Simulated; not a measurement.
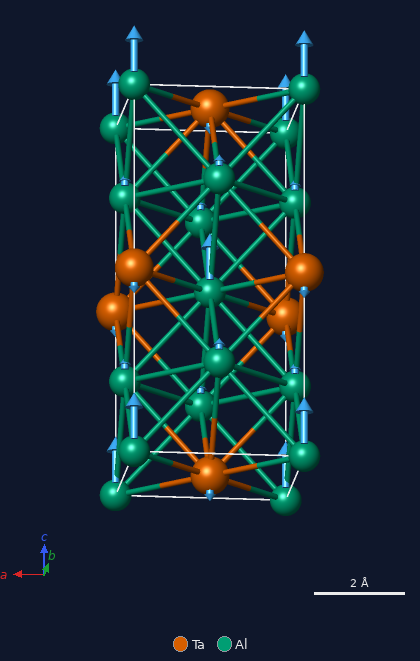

The lowest optical mode of a crystal of TaAl$_{3}$ at 0.98 times its rest volume, space group I4/mmm (No. 139), at the zone centre. The blue arrows are the displacements of the atoms (eigenvector over the root of the mass), of arbitrary overall length and sign. The picture is a ball-and-stick view of the conventional cell (2 times the calculation's cell), seen from a free direction. Lengths and directions refer to the drawn axes.

The calculation used DFT PBEsol, scalar-relativistic, plane waves, PAW. Settings: plane-wave cutoff 420 eV; k-point mesh 16 × 16 × 16; occupations fermi dirac; smearing width 0.15 eV; no spin polarisation.

The frequencies depend somewhat on the k-mesh and the smearing.

> Is this crystal at a minimum with respect to the drawn distortion?

Yes: this softest mode has a real frequency, and so have all others here. That speaks for this wave vector alone: the rest of the zone wasn't checked in this run. This is the A₂u mode at 168 cm⁻¹, the lowest optical level, infrared-active by symmetry. The Al (2a) and Al (4d) sublattices move against the Ta sublattice, along c; the kinetic energy is shared as Al 77 %, Ta 23 %. The crystal is a metal, so free carriers screen the infrared response.

Time and hardware: a run of the PBEsol phonon calculation behind this took 7 min (wall time) on one thread of Arm Neoverse V1, with a peak memory of 2 GiB. Launch command: `dft run input.yaml --threads 1 --pin off --max-ram 3072MiB --backend cpu --events-out ev --progress --plain --runs-dir out`. The host was shared with other jobs. The program was a development build.
